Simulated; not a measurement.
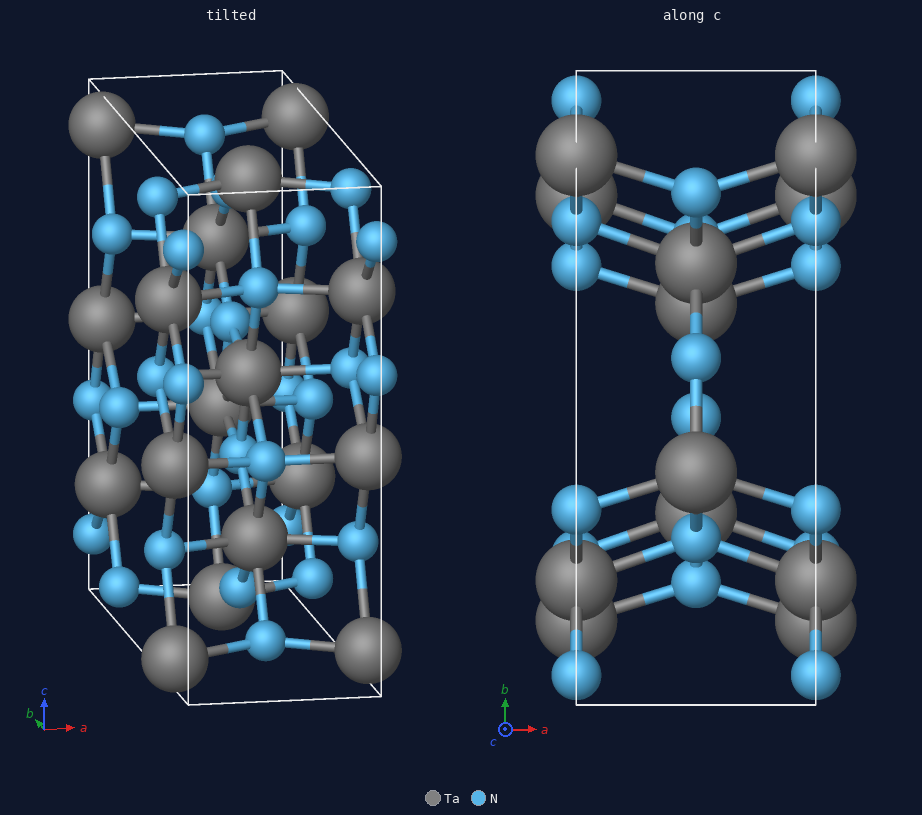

Shown here is a ball-and-stick view of the crystal, taken slightly off an axis and along the c axis. Lines trace the edges of the conventional unit cell.

Ta₃N₅, space group Cmcm (No. 63), a = 3.872 Å, b = 10.260 Å, c = 10.297 Å, α = 90.00°, β = 90.00°, γ = 90.00°. Starting structure: a structure listed in the Materials Project. Earlier steps of the study, as a rule a relaxation of our own, may have changed the cell and positions, so they can lie some per cent off the listed ones. It was run through an electronic-structure code as a DFT input.

This one geometry was computed with an electronic-structure code (DFT, plane waves, PAW) at five levels of theory: PBE with spin-orbit coupling, PBE, r2SCAN, PBE0 and HSE06. It was relaxed beforehand with r2SCAN.

Question: Which level gives the highest pressure at this volume, and what does that say about its equilibrium volume?

Answer: Highest: PBE with spin-orbit coupling (4.0 GPa) and PBE (4.4 GPa), which points to the largest equilibrium volume. Lowest, with the smallest volume: PBE0 (-1.4 GPa) and HSE06 (-1.5 GPa). Levels within 0.5 GPa of each other can't be told apart.

Question: How does the band gap change with the level of theory?

Answer: PBE: a gap of 1.26 eV, indirect; PBE with spin-orbit coupling: a gap of 1.27 eV, indirect; r2SCAN: a gap of 1.59 eV, indirect; HSE06: a gap of 2.26 eV, indirect; PBE0: a gap of 2.96 eV, indirect.

Question: Collect the results in a table.

Answer:
| level | cutoff (eV) | k-mesh of the run's cell | gap (eV) | pressure (GPa) |
| --- | --- | --- | --- | --- |
| PBE with spin-orbit coupling | 420 | 8×8×4 | 1.27 | 4.0 |
| PBE | 420 | 8×8×4 | 1.26 | 4.4 |
| r2SCAN | 500 | 8×8×4 | 1.59 | 0.0 |
| PBE0 | 420 | 4×4×2 | 2.96 | -1.4 |
| HSE06 | 420 | 4×4×2 | 2.26 | -1.5 |

Gaps are taken on the k-mesh, the band path or extra points of each run.

Cost: 5 timed runs behind this (inputs of 16 atoms) took 25 s to 1.7 min of wall time each (median 31 s), on one NVIDIA H100 GPU, with 2 threads of AMD EPYC 7R13 (Zen 3). For example: r2SCAN single point, 25 s; PBE band structure, 25 s; PBE0 single point, 93 s; HSE06 single point, 1.7 min. This isn't a like-for-like benchmark. The hosts were shared with other jobs. The program was a development build.
